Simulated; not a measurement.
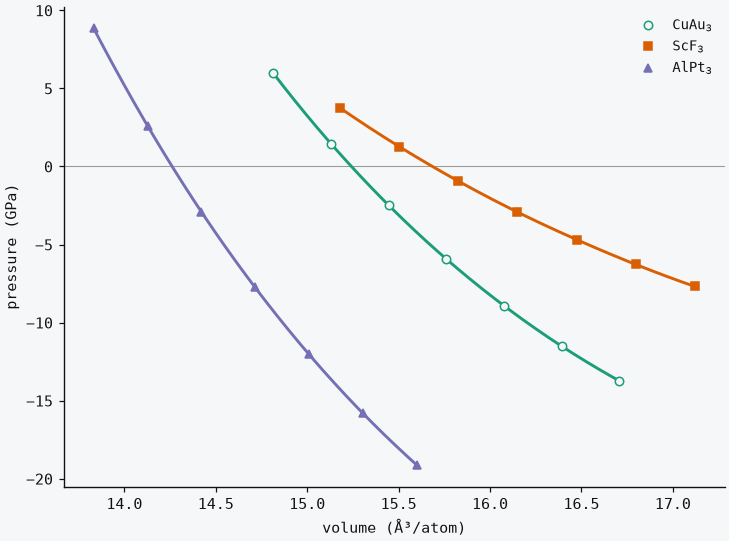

The picture above shows the pressure against volume, with one curve for each compound, for AlPt₃, CuAu₃ and ScF₃ (all in space group Pm-3m (No. 221)).

Calculation: all-electron LAPW DFT, no spin polarisation; energies at scaled volumes of the given cell, shape and fractions fixed, counted from the fit's minimum, third-order Birch-Murnaghan fit. Level: LDA.

- k mesh: 7×7×7
- occupations: Fermi–Dirac
- smearing width: 0.05 eV
- potentials: all electron LAPW, scalar relativistic

Order the curves by fitted equilibrium volume, smallest first.

Answer. AlPt₃ 14.261, CuAu₃ 15.241, ScF₃ 15.685 Å³/atom.

Order the curves by fitted bulk modulus, smallest first.

Answer. ScF₃ 106.5, CuAu₃ 194.5, AlPt₃ 268.0 GPa.

Caveats: spin-orbit coupling left out, heavy elements (CuAu3, AlPt3).

The computed values:

CuAu₃:
```tsv
volume (Å³/atom)	pressure (GPa)
14.82	5.96
15.13	1.45
15.45	-2.49
15.76	-5.93
16.08	-8.92
16.39	-11.51
16.71	-13.73
```

ScF₃:
```tsv
volume (Å³/atom)	pressure (GPa)
15.18	3.74
15.50	1.27
15.83	-0.94
16.15	-2.92
16.47	-4.68
16.80	-6.27
17.12	-7.68
```

AlPt₃:
```tsv
volume (Å³/atom)	pressure (GPa)
13.83	8.84
14.13	2.61
14.42	-2.90
14.72	-7.75
15.01	-12.03
15.30	-15.80
15.60	-19.11
```

Run times: 3 timed runs behind this (LDA equation of state; inputs of 4 atoms) needed 59 s to 3 min of wall time each, on 2 threads of Arm Neoverse V1 or Intel Xeon 6975P-C (Granite Rapids). The hosts were shared, so the times are rough. The program was a development build.
